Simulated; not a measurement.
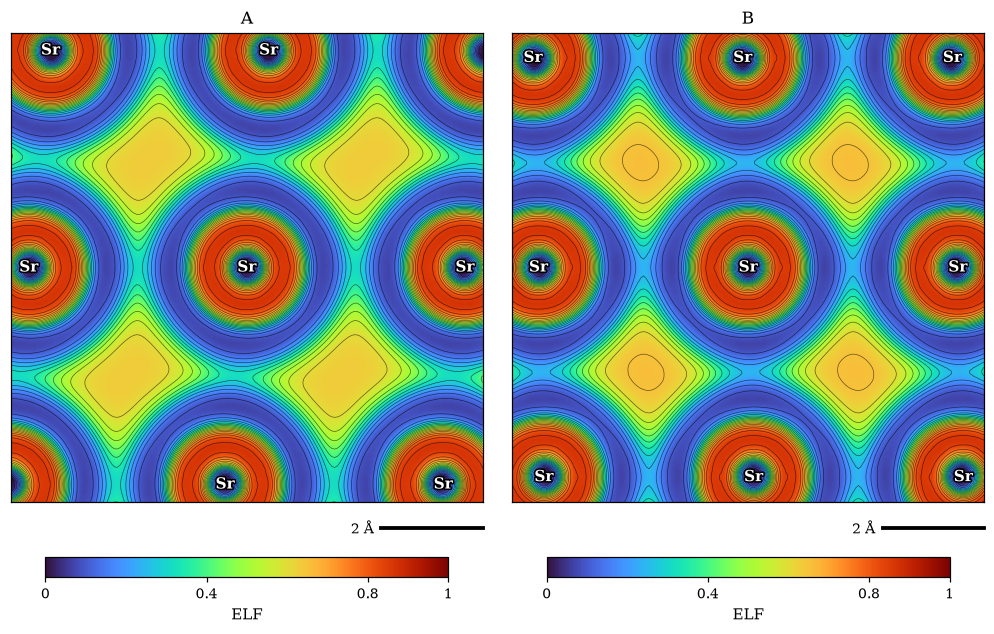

Sr. The ELF of two cells that differ in size and shape, on the (011) plane of each (indices in the axes of the calculation cell), at one length scale and on one colour scale: A has 53.4 Å³ an atom and B 50.9.

Space group I4/mmm.

Method: DFT PBEsol, scalar-relativistic, plane waves, PAW.

Core electrons are frozen (PAW), and the valence fields are smoothed inside the atomic spheres.

The larger cell:

```xyz
1
Lattice="0.0000 2.8902 3.1945 2.8902 0.0000 3.1945 2.8902 2.8902 0.0000" Properties=species:S:1:pos:R:3 pbc="T T T"
Sr    0.0000    0.0000    0.0000
```

The smaller cell: a = 4.142 Å, b = 4.142 Å, c = 4.195 Å, α = 59.57°, β = 59.57°, γ = 60.86°.

### What changes from the larger cell to the smaller?

From the larger cell to the smaller, one Sr–Sr contact goes from 4.31 to 4.14 Å, the ELF there from 0.30 to 0.25; the pressure goes from −0.4 to 0.2 GPa.

Of two timed runs behind this (PBEsol single point), the shorter took 1.1 s of wall time and the longer 1.2 s, on one thread of AMD EPYC 9R45 (Zen 5). The hosts were shared, so the times are rough. The program was a development build.
